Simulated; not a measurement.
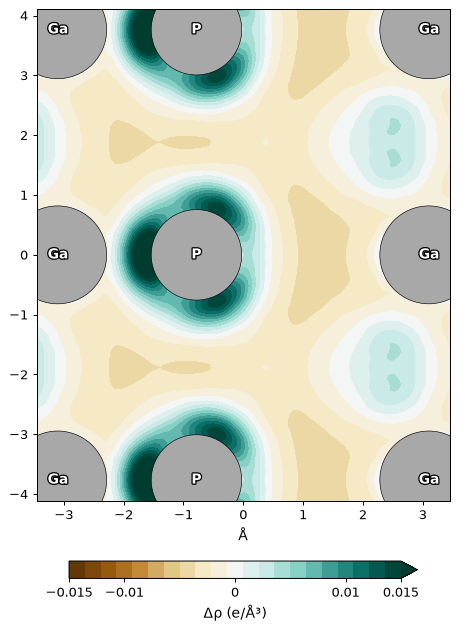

GaP. Difference of the valence pseudo-densities of two functionals at the same geometry, on the (11̄0) plane of the calculation cell: one of BLYP and SVWN5 less the other.

Both computed with an electronic-structure code (plane waves, PAW), on the same k-point mesh. Grey discs cover the atomic cores.

```
Ga P
1.0
     3.76329    0.00000    0.00000
    -1.88165    3.25911    0.00000
     0.00000    0.00000    6.20365
Ga P
2 2
Direct
  0.33333 0.66667 0.00005
  0.66667 0.33333 0.50005
  0.33333 0.66667 0.37395
  0.66667 0.33333 0.87395
```

Q: Which was subtracted from which, and what does the map show?

A: It is BLYP less SVWN5. Against SVWN5, BLYP gives more density around P (+0.011 e/Å³ on average at 0.9 Å from the nucleus), less density in the space between the atoms (−0.003 e/Å³ on average) and a change of +0.010 e/Å³ at the midpoint of Ga–P.

Wall time of the runs with 4 atoms in the input: SVWN5 single point, 1 s; BLYP single point, 1 s. They ran on 2 threads of AMD EPYC 9B45 (Zen 5). The times give a sense of scale, and aren't a controlled comparison. The hosts were shared, so the times are rough. The program was a development build.
